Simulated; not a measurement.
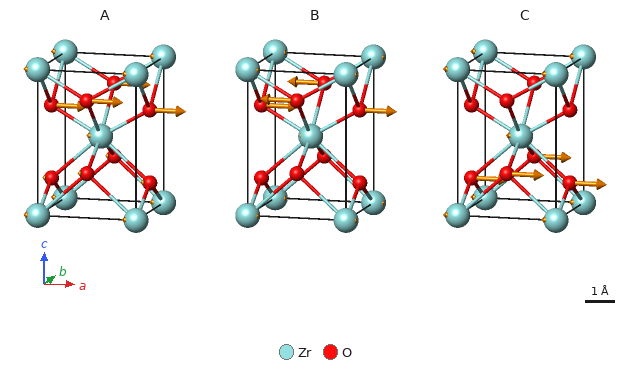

Three optical modes of solid ZrO2 at the zone centre, in no order (one member of each degenerate set). Displacements are drawn as orange arrows; their common scale and sign are arbitrary. A ball-and-stick model of the cell of the calculation, seen slightly off an axis.

Theory: DFT r2SCAN, scalar-relativistic, plane waves, PAW. (plane-wave cutoff 500 eV; k-point mesh 6 × 6 × 6; occupations gaussian; smearing width 0.05 eV; no spin polarisation)

Frequencies are those without the non-analytic (LO–TO) term.

**Order them from the lowest to the highest frequency (imaginary ones first).**

C (102 cm⁻¹), A (439 cm⁻¹), B (643 cm⁻¹). C, E_u: All motion is along a; the kinetic energy is shared as O 86 %, Zr 14 %. A, E_u: All motion is along a; it stretches short O–Zr bonds (2.07 Å); the kinetic energy is shared as O 88 %, Zr 12 %. B, E_g: All motion is along a; atoms of one kind move against one another, with no net shift of any sublattice; it stretches short O–Zr bonds (2.07 Å); the kinetic energy is shared as O 98 %, Zr 2 %.

Time and hardware: a run of the r2SCAN phonon calculation behind this took 75 s of wall time on 2 threads of virtual AMD Turin (Zen 5), with a peak memory of 0.91 GiB. The host was shared, so the time is rough. The program was a development build.
